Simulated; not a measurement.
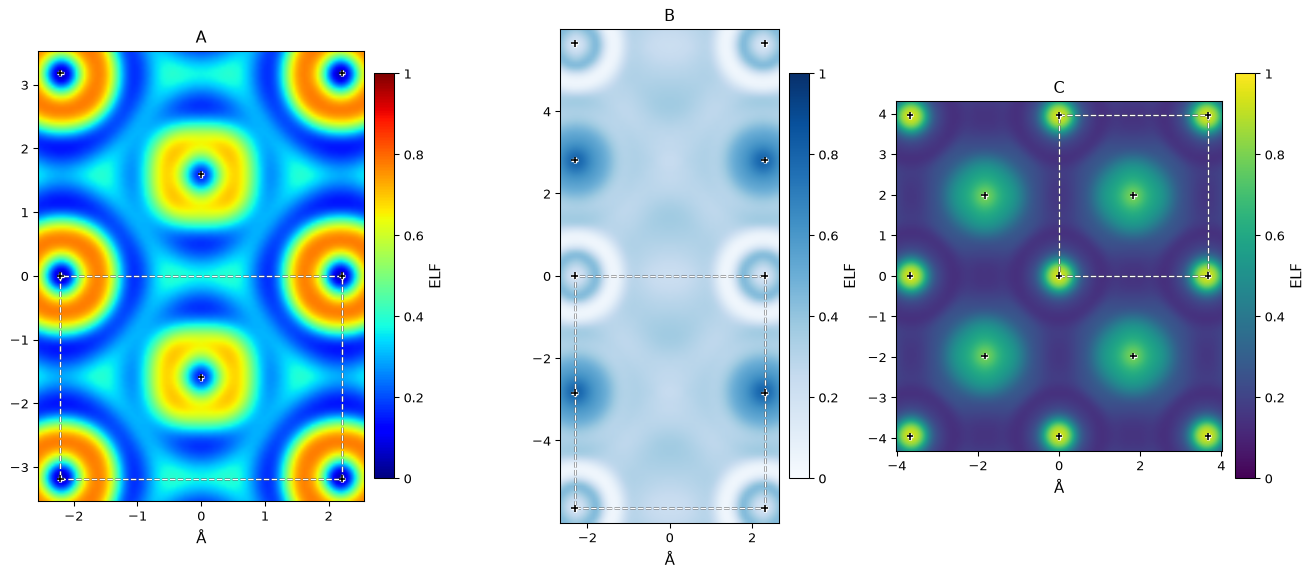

The ELF of 3 systems, each on a plane through atoms (crosses mark nuclei in the plane).

Level of theory: DFT PBEsol, scalar-relativistic, plane waves, PAW.

System 1: MgAu, the (100) plane of the conventional cell. Space group R3m; changed on purpose from its base cell (all Au atoms moved +0.013 Å, as atom 2 towards its neighbour atom 1 (Mg) at 2.822 A); computed without spin polarisation.

```yaml
crystal:
  lattice:
    - [3.25900, -3.25900, 0.00000]
    - [0.00000, 3.25900, -3.25900]
    - [3.25900, 3.25900, 3.25900]
  atoms:
    - { symbol: Mg, position: [0.33333, 0.66667, 0.16667] }
    - { symbol: Mg, position: [0.00000, 0.00000, 0.50000] }
    - { symbol: Mg, position: [0.66667, 0.33333, 0.83333] }
    - { symbol: Au, position: [0.66667, 0.33333, 0.33112] }
    - { symbol: Au, position: [0.33333, 0.66667, 0.66445] }
    - { symbol: Au, position: [0.00000, 0.00000, 0.99779] }
```

System 2: NbRu, the (010) plane of the conventional cell. Space group Cmmm; changed on purpose from its base cell (strain +0.0375 x Voigt [0, 0, 0, 1, 0, 0], atoms carried along); computed pressure about −9 GPa in this cell; computed without spin polarisation.

```
CELL_PARAMETERS angstrom
0.00000 3.12430 -3.12430
0.00000 3.24370 3.24370
3.18400 0.00000 0.00000
ATOMIC_POSITIONS crystal
Nb 0.00000 0.00000 0.00000
Nb 0.50000 0.50000 0.00000
Ru 0.50000 0.00000 0.50000
Ru 0.00000 0.50000 0.50000
```

System 3: CuAu, the (11̄0) plane of the conventional cell. Space group P4/mmm; computed without spin polarisation.

**Which map belongs to which system?**

Panel A is system 2, NbRu: the plane holds Nb and Ru. Nb–Ru (2.72 Å): the ELF is about 0.25 at the midpoint; no shared electron pair shows on this line. Panel B is system 1, MgAu: the plane holds Mg and Au. Mg–Au (2.83 Å): the ELF is about 0.35 at the midpoint. Panel C is system 3, CuAu: the plane holds Cu and Au. Cu–Au (2.70 Å): the ELF is about 0.25 at the midpoint (no localised pair shows between them).

Time and hardware: 3 timed runs behind this (PBEsol single point; inputs of 2 atoms) needed 17 to 26 s of wall time each, on one thread of Arm Neoverse V1 or Arm Neoverse V2. Launch command: `dft run input.yaml --threads 1 --pin off --max-ram 2560MiB --backend cpu --events-out ev --progress --plain --runs-dir out`. The hosts were shared with other jobs. The program was a development build.
